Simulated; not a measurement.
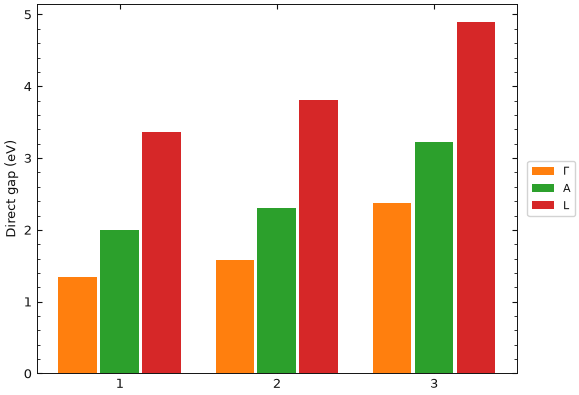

Direct gap at each named k point, by several methods on one cell of HgO, space group P3_121 (No. 152), 6 atoms in the cell, relaxed with r2SCAN+rVV10, then under −2.45 % hydrostatic strain; a = 3.480 Å, c = 8.529 Å (hexagonal axes). All runs are without spin-orbit coupling and carry no moments. The names follow the standardised cell of this lattice; in reduced coordinates of the cell that was run, A is (0, 0, 0.5) and L is (0.5, 0, 0.5). The cell is at 11 GPa in PBE. The smallest gap is indirect or lies off these points.

> Which column is which method? They are PBE, r2SCAN and HSE06.

1 is PBE; 2 is r2SCAN; 3 is HSE06.

| method | program | Γ (eV) | A (eV) | L (eV) |
| --- | --- | --- | --- | --- |
| PBE | unnamed code | 1.34 | 2.00 | 3.37 |
| r2SCAN | unnamed code | 1.58 | 2.31 | 3.81 |
| HSE06 | unnamed code | 2.37 | 3.22 | 4.90 |

> Does HSE06 open these direct gaps by one amount over PBE?

The shifts are +1.03 eV at Γ, +1.22 eV at A and +1.53 eV at L, and at points that aren't plotted +1.52 eV (M), +1.76 eV (K) and +1.61 eV (H): over the named points that both runs hold, a spread of 0.73 eV on a mean of 1.45 eV, so one shift doesn't describe them.

Settings. PBE: built-in PAW set, 12×12×4 k mesh, 420 eV cutoff, Fermi-Dirac smearing of 0.02 eV. r2SCAN: built-in PAW set, 12×12×4 k mesh, 500 eV cutoff, fixed occupations. HSE06: built-in PAW set, 6×6×2 k mesh, 420 eV cutoff, fixed occupations.

Spin-orbit coupling is left out, which matters for Hg. The cell comes from a database of computed structures, and whether it is the stable form of this composition wasn't checked. LDA, GGA and most meta-GGA functionals understate gaps. r2SCAN and HSE06: the PAW data sets were made with another functional. HSE06: the k mesh is thin for exact exchange. Over all k points computed the smallest gap is 1.10 eV in PBE, 1.33 eV in r2SCAN and 2.09 eV in HSE06. The names follow the standardised cell of this lattice; in reduced coordinates of the cell that was run, M is (0.5, 0, 0), K is (0.333, 0.333, 0) and H is (0.333, 0.333, 0.5).

Wall-clock times with 6 atoms in the input: PBE single point, 4.9 s; r2SCAN single point, 11 s; HSE06 single point, 68 s. They ran on 4 threads of Intel Xeon Platinum 8488C (Sapphire Rapids). Launch command: `dft run input.yaml --threads 4 --pin off --max-ram 4608MiB --backend cpu --events-out ev --progress --plain --runs-dir out`. This isn't a like-for-like benchmark. The hosts were shared with other jobs. The program was a development build.
